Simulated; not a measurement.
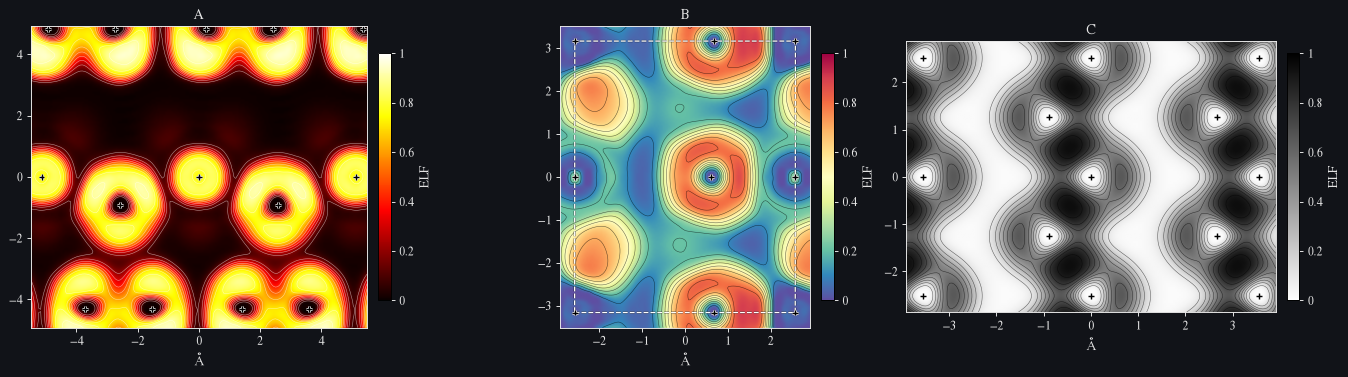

The ELF of 3 systems, each on a plane through atoms (crosses mark nuclei in the plane).

Method: DFT r2SCAN, scalar-relativistic, plane waves, PAW.

System 1: C, the (110) plane of the conventional cell. Space group Fd-3m.

```
CELL_PARAMETERS angstrom
3.56016 0.00003 0.00000
0.00003 3.56029 0.00000
0.00000 0.00000 3.56029
ATOMIC_POSITIONS crystal
C 0.50000 0.00000 0.50000
C 0.50000 0.50000 0.00000
C 0.00000 0.50000 0.50000
C 0.00000 0.00000 0.00000
C 0.75000 0.25000 0.75000
C 0.75000 0.75000 0.25000
C 0.25000 0.75000 0.75000
C 0.25000 0.25000 0.25000
```

System 2: HfS3, the (100) plane of the conventional cell. Space group P1; a structure from a database of computed crystals, not necessarily the ambient phase; changed on purpose from its base cell (atom 7 (S) moved +0.160 A along Cartesian [1 -1 0]); not relaxed (largest force 1.6 eV/Å).

```xyz
8
Lattice="0.0000 -3.6087 0.0000 -5.1425 0.0000 -0.0034 1.2019 0.0000 -9.1474" Properties=species:S:1:pos:R:3 pbc="T T T"
Hf   -3.2570   -0.9022   -3.1968
Hf   -0.6836   -2.7065   -5.9540
S     0.3542   -0.9022   -7.5084
S    -4.2948   -2.7065   -1.6424
S    -3.2558   -2.7065   -5.0486
S    -0.6848   -0.9022   -4.1022
S    -2.1043   -2.8197   -1.6430
S    -1.7232   -0.9022   -7.5077
```

System 3: AlGa3N4, the (011) plane of the conventional cell. Space group Pm; a cell that goes back to a database of computed crystals (as listed there, or changed since), not necessarily the ambient phase.

```
CELL_PARAMETERS angstrom
5.13892 0.00000 0.00002
0.00000 3.16341 0.00000
-0.00369 0.00000 5.47699
ATOMIC_POSITIONS crystal
Al 0.00058 0.50000 0.66730
Ga 0.49917 0.50000 0.33506
Ga 0.49925 0.00000 0.83146
Ga 0.99986 0.00000 0.16619
N 0.11941 0.50000 0.34060
N 0.11733 0.00000 0.82593
N 0.62024 0.00000 0.16619
N 0.63175 0.50000 0.66727
```

**Match each panel to its system.**

Panel A is system 2, HfS3: the plane holds Hf and S. S–S (2.19 Å): the ELF peaks at about 0.70 between the atoms. Panel B is system 3, AlGa3N4: the plane holds Al, Ga and N. Al–N (1.90 Å): the ELF peaks at about 0.90 between the atoms, as expected for a shared but strongly polarised pair. Panel C is system 1, C: the plane holds C. C–C (1.54 Å): the ELF peaks at about 0.95 between the atoms, as expected for a covalent bond.

Wall time of the runs: r2SCAN cell relaxation (2 runs, 4 to 8 atoms), 2.4 to 3.1 min each on 1 to 2 threads; r2SCAN single point (8 atoms), 3.3 min on 2 threads. They ran on Arm Neoverse V1 or Intel Xeon at 2.5 GHz (Skylake/Cascade Lake). Launch command of the longest: `dft run input.yaml --threads 2 --pin off --max-ram 5120MiB --backend cpu --events-out ev --progress --plain --runs-dir out`. This isn't a like-for-like benchmark. The hosts were shared with other jobs. The program was a development build.
